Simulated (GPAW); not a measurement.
# Cu (Copper) (Fm-3m) in GPAW: a series of runs, part 2 of 2

GPAW 26.7.0.

**4. Relaxation of cell and atoms, PBEsol**

The input, run.py:

```python
from ase import Atoms
from ase.filters import FrechetCellFilter
from ase.io import write
from ase.optimize import BFGS
from gpaw import GPAW, PW, setup_paths

setup_paths.insert(0, '.')

atoms = Atoms(['Cu'],
              cell=[[0.0, 1.8075, 1.8075],
                    [1.8075, 0.0, 1.8075],
                    [1.8075, 1.8075, 0.0]],
              scaled_positions=[[0.0, 0.0, 0.0]],
              pbc=True)

calc = GPAW(mode=PW(600),
            xc='PBEsol',
            kpts={'size': (13, 13, 13), 'gamma': True},
            occupations={'name': 'fermi-dirac', 'width': 0.05},
            nbands=14,
            convergence={'density': 1e-05, 'forces': 0.0001},
            maxiter=150,
            txt='gpaw.txt')
atoms.calc = calc
opt = BFGS(FrechetCellFilter(atoms), trajectory='relax.traj', logfile='-')
done = opt.run(fmax=0.02, steps=40)
calc.write('gs.gpw')
write('result.traj', atoms)
print('Converged:', done)
print('Cell:', atoms.cell.cellpar().round(4))
print('Volume:', round(atoms.get_volume(), 4))
print(atoms.get_scaled_positions().round(5))
```

Potentials or basis: PAW data sets generated in the run's folder for this functional, pw.

The run is started by

```sh
$ gpaw-setup -f PBEsol Cu
$ OMP_NUM_THREADS=1 python run.py
```

gpaw.txt:

```text
__  _  _
 | _ |_)|_||  |
 |__||  | ||/\| - 26.7.0

Input parameters:
  mode=PW(ecut=600.0),
  convergence={'density': 1e-05, 'forces': 0.0001},
  kpts=MonkhorstPack(size=(13, 13, 13), gamma=True),
  maxiter=150,
  nbands=14,
  occupations=Occupations(name='fermi-dirac', width=0.05),
  xc=XC(name='PBEsol')

Diagonalizing LCAO Hamiltonian
Converting LCAO to pw mode

       Cu

Atoms  # Å, Bohr magnetons
|   | symbol |        x |        y |        z |    initial magnetic moments |
|---|--------|----------|----------|----------|-----------------------------|
| 0 |     Cu | 0.000000 | 0.000000 | 0.000000 | ( 0.0000,  0.0000,  0.0000) |

Unit cell  # Å
| periodic |        x |        y |        z |  lengths |    angles |
|----------|----------|----------|----------|----------|-----------|
|      yes | 0.000000 | 1.807500 | 1.807500 | 2.556191 | 60.000000 |
|      yes | 1.807500 | 0.000000 | 1.807500 | 2.556191 | 60.000000 |
|      yes | 1.807500 | 1.807500 | 0.000000 | 2.556191 | 60.000000 |

Number of symmetries: 48
Symmetry operations  # r_c * U_cc + t_c -> r_c
|    | kind |            matrix            |
|----|------|------------------------------|
|  0 |  σ   |  1, 0, 0,  1, 0,-1,  1,-1, 0 |
|  1 |  C2  |  1, 0, 0,  1,-1, 0,  1, 0,-1 |
|  2 |  E   |  1, 0, 0,  0, 1, 0,  0, 0, 1 |
|  3 |  σ   |  1, 0, 0,  0, 0, 1,  0, 1, 0 |
|  4 |  C4  |  1, 0,-1,  1, 0, 0,  1,-1, 0 |
|  5 |  S6  |  1, 0,-1,  1,-1, 0,  1, 0, 0 |
|  6 |  σ   |  1, 0,-1,  0, 1,-1,  0, 0,-1 |
|  7 |  C3  |  1, 0,-1,  0, 0,-1,  0, 1,-1 |
|  8 |  S6  |  1,-1, 0,  1, 0, 0,  1, 0,-1 |
[... 200 lines left out ...]
No gap
No difference between direct/indirect transitions

Stress tensor  # eV/Ang^3
|        x |         y |         z |
|----------|-----------|-----------|
| 0.029591 |  0.000000 |  0.000000 |
| 0.000000 |  0.029591 | -0.000000 |
| 0.000000 | -0.000000 |  0.029591 |

Forces  # eV/Ang
|        x |       y |        z |
|----------|---------|----------|
| -0.00000 | 0.00000 | -0.00000 |  # Cu   0

Interpolating wave functions to new cell

       Cu

Atoms  # Å, Bohr magnetons
|   | symbol |         x |        y |         z |    initial magnetic moments |
|---|--------|-----------|----------|-----------|-----------------------------|
| 0 |     Cu | -0.000000 | 0.000000 | -0.000000 | ( 0.0000,  0.0000,  0.0000) |

Unit cell  # Å
| periodic |         x |         y |        z |  lengths |    angles |
|----------|-----------|-----------|----------|----------|-----------|
|      yes | -0.000000 |  1.798498 | 1.798498 | 2.543461 | 60.000000 |
|      yes |  1.798498 | -0.000000 | 1.798498 | 2.543461 | 60.000000 |
|      yes |  1.798498 |  1.798498 | 0.000000 | 2.543461 | 60.000000 |

Number of symmetries: 48
Symmetry operations  # r_c * U_cc + t_c -> r_c
|    | kind |            matrix            |
|----|------|------------------------------|
|  0 |  σ   |  1, 0, 0,  1, 0,-1,  1,-1, 0 |
|  1 |  C2  |  1, 0, 0,  1,-1, 0,  1, 0,-1 |
|  2 |  E   |  1, 0, 0,  0, 1, 0,  0, 0, 1 |
|  3 |  σ   |  1, 0, 0,  0, 0, 1,  0, 1, 0 |
|  4 |  C4  |  1, 0,-1,  1, 0, 0,  1,-1, 0 |
|  5 |  S6  |  1, 0,-1,  1,-1, 0,  1, 0, 0 |
|  6 |  σ   |  1, 0,-1,  0, 1,-1,  0, 0,-1 |
|  7 |  C3  |  1, 0,-1,  0, 0,-1,  0, 1,-1 |
|  8 |  S6  |  1,-1, 0,  1, 0, 0,  1, 0,-1 |
[... 198 lines left out ...]
No gap
No difference between direct/indirect transitions

Stress tensor  # eV/Ang^3
|        x |        y |        z |
|----------|----------|----------|
| 0.015976 | 0.000000 | 0.000000 |
| 0.000000 | 0.015976 | 0.000000 |
| 0.000000 | 0.000000 | 0.015976 |

Forces  # eV/Ang
|        x |       y |       z |
|----------|---------|---------|
| -0.00000 | 0.00000 | 0.00000 |  # Cu   0

Interpolating wave functions to new cell

       Cu

Atoms  # Å, Bohr magnetons
|   | symbol |         x |        y |         z |    initial magnetic moments |
|---|--------|-----------|----------|-----------|-----------------------------|
| 0 |     Cu | -0.000000 | 0.000000 | -0.000000 | ( 0.0000,  0.0000,  0.0000) |

Unit cell  # Å
| periodic |        x |        y |         z |  lengths |    angles |
|----------|----------|----------|-----------|----------|-----------|
|      yes | 0.000000 | 1.788326 |  1.788326 | 2.529075 | 60.000000 |
|      yes | 1.788326 | 0.000000 |  1.788326 | 2.529075 | 60.000000 |
|      yes | 1.788326 | 1.788326 | -0.000000 | 2.529075 | 60.000000 |

Number of symmetries: 48
Symmetry operations  # r_c * U_cc + t_c -> r_c
|    | kind |            matrix            |
|----|------|------------------------------|
|  0 |  σ   |  1, 0, 0,  1, 0,-1,  1,-1, 0 |
|  1 |  C2  |  1, 0, 0,  1,-1, 0,  1, 0,-1 |
|  2 |  E   |  1, 0, 0,  0, 1, 0,  0, 0, 1 |
|  3 |  σ   |  1, 0, 0,  0, 0, 1,  0, 1, 0 |
|  4 |  C4  |  1, 0,-1,  1, 0, 0,  1,-1, 0 |
|  5 |  S6  |  1, 0,-1,  1,-1, 0,  1, 0, 0 |
|  6 |  σ   |  1, 0,-1,  0, 1,-1,  0, 0,-1 |
|  7 |  C3  |  1, 0,-1,  0, 0,-1,  0, 1,-1 |
|  8 |  S6  |  1,-1, 0,  1, 0, 0,  1, 0,-1 |
[... 198 lines left out ...]
No gap
No difference between direct/indirect transitions

Stress tensor  # eV/Ang^3
|         x |         y |         z |
|-----------|-----------|-----------|
| -0.000819 |  0.000000 | -0.000000 |
|  0.000000 | -0.000819 | -0.000000 |
| -0.000000 | -0.000000 | -0.000819 |

Forces  # eV/Ang
|       x |       y |        z |
|---------|---------|----------|
| 0.00000 | 0.00000 | -0.00000 |  # Cu   0

# Writing to gs.gpw (mode='')
```

stdout:

```text
Step          Energy          fmax
BFGS:    0       -4.229340        0.349482
BFGS:    1       -4.233130        0.185876
BFGS:    2       -4.234384        0.009364
Converged: True
Cell: [ 2.5291  2.5291  2.5291 60.     60.     60.    ]
Volume: 11.4385
[[0. 0. 0.]]
```

Results:

```
Free energy                : -4.2344 eV
Relaxed volume             : 11.44 Å³/atom
Relaxed cell               : a = 2.529 Å, b = 2.529 Å, c = 2.529 Å, α = 60.00°, β = 60.00°, γ = 60.00°
Space group after relaxing : Fm-3m (No. 225)
Energy gained by relaxing  : 5.0 meV/atom
Ionic steps                : 3
Pressure after relaxing    : 0.1 GPa
Band gap on the k mesh     : none (metal or under the smearing width)
```

The path:
```
step  energy change (eV)  largest force (eV/Å)  pressure (GPa)  volume (Å³)
   1              0.0000                0.0000           -4.74        11.81
   2             -0.0038                0.0000           -2.56        11.63
   3             -0.0050                0.0000            0.13        11.44
```

Final structure:
```
Cu
1.0
     0.00000    1.78833    1.78833
     1.78833    0.00000    1.78833
     1.78833    1.78833    0.00000
Cu
1
Direct
  0.00000 0.00000 0.00000
```

Levels at points of the mesh, in eV from the Fermi level:
```csv
k point,band 3,band 4,band 5,band 6,band 7,band 8,band 9,band 10
"(0.00, 0.00, 0.00)",-3.30,-3.30,-2.43,-2.43,23.17,25.75,25.75,25.75
```

Caveat: later steps reuse the first step's grids. Zero-point motion and thermal expansion aren't in these numbers.

**5. Relaxation of cell and atoms, RPBE**

Edit run.py of step 4 so:

```diff
@@ -3,6 +3,4 @@
 from ase.io import write
-from ase.optimize import BFGS
-from gpaw import GPAW, PW, setup_paths
-
-setup_paths.insert(0, '.')
+from ase.optimize import LBFGS
+from gpaw import GPAW, PW
 
@@ -16,3 +14,3 @@
 calc = GPAW(mode=PW(600),
-            xc='PBEsol',
+            xc='RPBE',
             kpts={'size': (13, 13, 13), 'gamma': True},
@@ -24,4 +22,4 @@
 atoms.calc = calc
-opt = BFGS(FrechetCellFilter(atoms), trajectory='relax.traj', logfile='-')
-done = opt.run(fmax=0.02, steps=40)
+opt = LBFGS(FrechetCellFilter(atoms), trajectory='relax.traj', logfile='-')
+done = opt.run(fmax=0.02, steps=60)
 calc.write('gs.gpw')
```

Potentials or basis: the program's PAW data sets (release 1.2.1) made for this functional, pw.

The run is started by

```sh
$ OMP_NUM_THREADS=1 python run.py
```

gpaw.txt:

```text
__  _  _
 | _ |_)|_||  |
 |__||  | ||/\| - 26.7.0

Input parameters:
  mode=PW(ecut=600.0),
  convergence={'density': 1e-05, 'forces': 0.0001},
  kpts=MonkhorstPack(size=(13, 13, 13), gamma=True),
  maxiter=150,
  nbands=14,
  occupations=Occupations(name='fermi-dirac', width=0.05),
  xc=XC(name='RPBE')

Diagonalizing LCAO Hamiltonian
Converting LCAO to pw mode

       Cu

Atoms  # Å, Bohr magnetons
|   | symbol |        x |        y |        z |    initial magnetic moments |
|---|--------|----------|----------|----------|-----------------------------|
| 0 |     Cu | 0.000000 | 0.000000 | 0.000000 | ( 0.0000,  0.0000,  0.0000) |

Unit cell  # Å
| periodic |        x |        y |        z |  lengths |    angles |
|----------|----------|----------|----------|----------|-----------|
|      yes | 0.000000 | 1.807500 | 1.807500 | 2.556191 | 60.000000 |
|      yes | 1.807500 | 0.000000 | 1.807500 | 2.556191 | 60.000000 |
|      yes | 1.807500 | 1.807500 | 0.000000 | 2.556191 | 60.000000 |

Number of symmetries: 48
Symmetry operations  # r_c * U_cc + t_c -> r_c
|    | kind |            matrix            |
|----|------|------------------------------|
|  0 |  σ   |  1, 0, 0,  1, 0,-1,  1,-1, 0 |
|  1 |  C2  |  1, 0, 0,  1,-1, 0,  1, 0,-1 |
|  2 |  E   |  1, 0, 0,  0, 1, 0,  0, 0, 1 |
|  3 |  σ   |  1, 0, 0,  0, 0, 1,  0, 1, 0 |
|  4 |  C4  |  1, 0,-1,  1, 0, 0,  1,-1, 0 |
|  5 |  S6  |  1, 0,-1,  1,-1, 0,  1, 0, 0 |
|  6 |  σ   |  1, 0,-1,  0, 1,-1,  0, 0,-1 |
|  7 |  C3  |  1, 0,-1,  0, 0,-1,  0, 1,-1 |
|  8 |  S6  |  1,-1, 0,  1, 0, 0,  1, 0,-1 |
[... 202 lines left out ...]
Stress tensor  # eV/Ang^3
|         x |         y |         z |
|-----------|-----------|-----------|
| -0.051869 | -0.000000 |  0.000000 |
| -0.000000 | -0.051869 |  0.000000 |
|  0.000000 |  0.000000 | -0.051869 |

Forces  # eV/Ang
|       x |       y |       z |
|---------|---------|---------|
| 0.00000 | 0.00000 | 0.00000 |  # Cu   0

Interpolating wave functions to new cell

       Cu

Atoms  # Å, Bohr magnetons
|   | symbol |         x |        y |        z |    initial magnetic moments |
|---|--------|-----------|----------|----------|-----------------------------|
[... 233 lines left out ...]
| 0.00000 | -0.00000 | -0.00000 |  # Cu   0

Interpolating wave functions to new cell

       Cu

Atoms  # Å, Bohr magnetons
|   | symbol |         x |         y |        z |    initial magnetic moments |
|---|--------|-----------|-----------|----------|-----------------------------|
| 0 |     Cu | -0.000000 | -0.000000 | 0.000000 | ( 0.0000,  0.0000,  0.0000) |

Unit cell  # Å
| periodic |        x |        y |        z |  lengths |    angles |
|----------|----------|----------|----------|----------|-----------|
|      yes | 0.000000 | 1.841675 | 1.841675 | 2.604522 | 60.000000 |
|      yes | 1.841675 | 0.000000 | 1.841675 | 2.604522 | 60.000000 |
|      yes | 1.841675 | 1.841675 | 0.000000 | 2.604522 | 60.000000 |

Number of symmetries: 48
Symmetry operations  # r_c * U_cc + t_c -> r_c
|    | kind |            matrix            |
|----|------|------------------------------|
|  0 |  σ   |  1, 0, 0,  1, 0,-1,  1,-1, 0 |
|  1 |  C2  |  1, 0, 0,  1,-1, 0,  1, 0,-1 |
|  2 |  E   |  1, 0, 0,  0, 1, 0,  0, 0, 1 |
|  3 |  σ   |  1, 0, 0,  0, 0, 1,  0, 1, 0 |
|  4 |  C4  |  1, 0,-1,  1, 0, 0,  1,-1, 0 |
|  5 |  S6  |  1, 0,-1,  1,-1, 0,  1, 0, 0 |
|  6 |  σ   |  1, 0,-1,  0, 1,-1,  0, 0,-1 |
|  7 |  C3  |  1, 0,-1,  0, 0,-1,  0, 1,-1 |
|  8 |  S6  |  1,-1, 0,  1, 0, 0,  1, 0,-1 |
[... 201 lines left out ...]
Stress tensor  # eV/Ang^3
|         x |         y |         z |
|-----------|-----------|-----------|
| -0.002137 | -0.000000 | -0.000000 |
| -0.000000 | -0.002137 |  0.000000 |
| -0.000000 |  0.000000 | -0.002137 |

Forces  # eV/Ang
|       x |       y |       z |
|---------|---------|---------|
| 0.00000 | 0.00000 | 0.00000 |  # Cu   0

Interpolating wave functions to new cell

       Cu

Atoms  # Å, Bohr magnetons
|   | symbol |        x |         y |        z |    initial magnetic moments |
|---|--------|----------|-----------|----------|-----------------------------|
| 0 |     Cu | 0.000000 | -0.000000 | 0.000000 | ( 0.0000,  0.0000,  0.0000) |

Unit cell  # Å
| periodic |        x |        y |         z |  lengths |    angles |
|----------|----------|----------|-----------|----------|-----------|
|      yes | 0.000000 | 1.843313 |  1.843313 | 2.606838 | 60.000000 |
|      yes | 1.843313 | 0.000000 |  1.843313 | 2.606838 | 60.000000 |
|      yes | 1.843313 | 1.843313 | -0.000000 | 2.606838 | 60.000000 |

Number of symmetries: 48
Symmetry operations  # r_c * U_cc + t_c -> r_c
|    | kind |            matrix            |
|----|------|------------------------------|
|  0 |  σ   |  1, 0, 0,  1, 0,-1,  1,-1, 0 |
|  1 |  C2  |  1, 0, 0,  1,-1, 0,  1, 0,-1 |
|  2 |  E   |  1, 0, 0,  0, 1, 0,  0, 0, 1 |
|  3 |  σ   |  1, 0, 0,  0, 0, 1,  0, 1, 0 |
|  4 |  C4  |  1, 0,-1,  1, 0, 0,  1,-1, 0 |
|  5 |  S6  |  1, 0,-1,  1,-1, 0,  1, 0, 0 |
|  6 |  σ   |  1, 0,-1,  0, 1,-1,  0, 0,-1 |
|  7 |  C3  |  1, 0,-1,  0, 0,-1,  0, 1,-1 |
|  8 |  S6  |  1,-1, 0,  1, 0, 0,  1, 0,-1 |
[... 201 lines left out ...]
Stress tensor  # eV/Ang^3
|         x |         y |         z |
|-----------|-----------|-----------|
| -0.000117 | -0.000000 |  0.000000 |
| -0.000000 | -0.000117 | -0.000000 |
|  0.000000 | -0.000000 | -0.000117 |

Forces  # eV/Ang
|       x |        y |        z |
|---------|----------|----------|
| 0.00000 | -0.00000 | -0.00000 |  # Cu   0

# Writing to gs.gpw (mode='')
```

stdout:

```text
Step          Energy          fmax
LBFGS:    0       -3.176881        0.612597
LBFGS:    1       -3.189554        0.326380
LBFGS:    2       -3.195204        0.026700
LBFGS:    3       -3.195271        0.001464
Converged: True
Cell: [ 2.6068  2.6068  2.6068 60.     60.     60.    ]
Volume: 12.5264
[[0. 0. 0.]]
```

What came out:

| Item | Value |
| --- | --- |
| Free energy | -3.1953 eV |
| Relaxed volume | 12.53 Å³/atom |
| Relaxed cell | a = 2.607 Å, b = 2.607 Å, c = 2.607 Å, α = 60.00°, β = 60.00°, γ = 60.00° |
| Space group after relaxing | Fm-3m (No. 225) |
| Energy gained by relaxing | 18.4 meV/atom |
| Ionic steps | 4 |
| Pressure after relaxing | 0.0 GPa |
| Band gap on the k mesh | none (metal or under the smearing width) |

Step by step:
| step | energy change (eV) | largest force (eV/Å) | pressure (GPa) | volume (Å³) |
| --- | --- | --- | --- | --- |
| 1 | 0.0000 | 0.0000 | 8.31 | 11.81 |
| 2 | -0.0127 | 0.0000 | 4.31 | 12.12 |
| 3 | -0.0183 | 0.0000 | 0.34 | 12.49 |
| 4 | -0.0184 | 0.0000 | 0.02 | 12.53 |

Final structure:
```cif
data_structure
_symmetry_space_group_name_H-M 'P 1'
_symmetry_Int_Tables_number 1
_cell_length_a 2.6068
_cell_length_b 2.6068
_cell_length_c 2.6068
_cell_angle_alpha 60.000
_cell_angle_beta 60.000
_cell_angle_gamma 60.000
_cell_volume 12.53
loop_
_atom_site_label
_atom_site_type_symbol
_atom_site_fract_x
_atom_site_fract_y
_atom_site_fract_z
_atom_site_occupancy
Cu1 Cu 0.00000 0.00000 0.00000 1
```

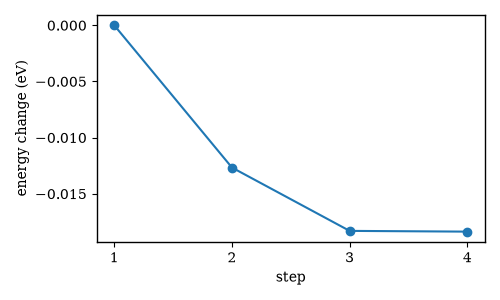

Energy along the run.

Caveat: later steps reuse the first step's grids. RPBE and its kin give volumes clearly too large for solids.

**6. The runs side by side**

```csv
level,potentials or basis,cell,optimizer,fmax,max steps,target pressure,gap on the mesh (eV),pressure (GPa),V0 (Å³/atom)
PBE,"GPAW PAW data sets (gpaw-data 1.2.1), pw",relaxed to 20 GPa,LBFGS,0.01 eV/Å,100,20 GPa,none,20.0,-
LDA,"the program's PAW data sets (release 1.2.1) made for this functional, pw",relaxed to 2 GPa,LBFGS,0.05 eV/Å,40,2 GPa,none,1.9,-
PBEsol,"PAW data sets generated in the run's folder for this functional, pw",relaxed,BFGS,0.02 eV/Å,40,-,none,0.1,11.44
RPBE,"the program's PAW data sets (release 1.2.1) made for this functional, pw",relaxed,LBFGS,0.02 eV/Å,60,-,none,0.0,12.53
```

Alike in all rows: task relaxation of cell and atoms; no spin polarisation; k mesh 13 × 13 × 13; cutoff (eV) 600; smearing fermi-dirac 0.05 eV.

Caveats: later steps reuse the first step's grids.

Absolute energies hang on the potentials; compare differences alone.
